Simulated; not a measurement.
Consider Ni3Sn (slab).

```
CELL_PARAMETERS angstrom
3.73490 0.00000 0.00000
0.00000 3.73490 0.00000
0.00000 0.00000 26.33725
ATOMIC_POSITIONS crystal
Ni 0.00000 0.50000 0.32274
Ni 0.50000 0.00000 0.32274
Ni 0.50000 0.50000 0.39364
Sn 0.00000 0.00000 0.39364
Ni 0.00000 0.50000 0.46455
Ni 0.50000 0.00000 0.46455
Ni 0.50000 0.50000 0.53590
Sn 0.00000 0.00000 0.53520
Ni 0.00000 0.50000 0.60634
Ni 0.50000 0.00000 0.60634
Ni 0.50000 0.50000 0.66879
Sn 0.00000 0.00000 0.68233
```

Relaxed with some atoms or directions held in place (force components of up to 0.6 eV/Å remain); computed without spin polarisation.

Method: DFT PBE, scalar-relativistic, plane waves, PAW.

Q: What can the converged valence pseudo-density and electron localisation function tell about the bonding?

A: Ni–Sn (2.64 Å): ρ is about 0.31 e/Å³ halfway; the ELF is about 0.30 at the midpoint.

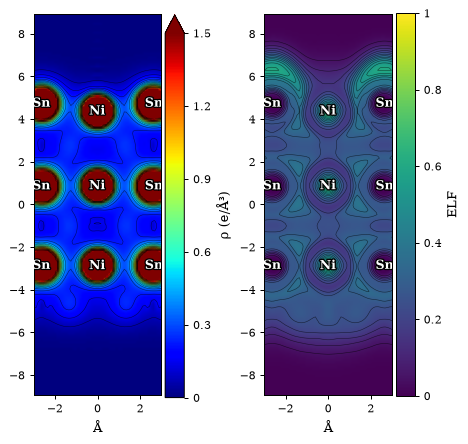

Computed valence pseudo-density and electron localisation function on the (110) plane of the calculation cell, a cut from vacuum to vacuum, in this order. 

The density is the valence pseudo-density of a PAW calculation; it isn't the true density close to the nuclei.

Cost: a run of the PBE relaxation behind this (12 atoms in its input) took 48 s (wall time) on 4 threads of AMD EPYC 9R45 (Zen 5), with a peak memory of 1.5 GiB. The command was `dft run input.yaml --threads 4 --pin off --max-ram 10240MiB --backend cpu --events-out ev --progress --plain --runs-dir out`. The host was shared, so the time is rough. The program was a development build.
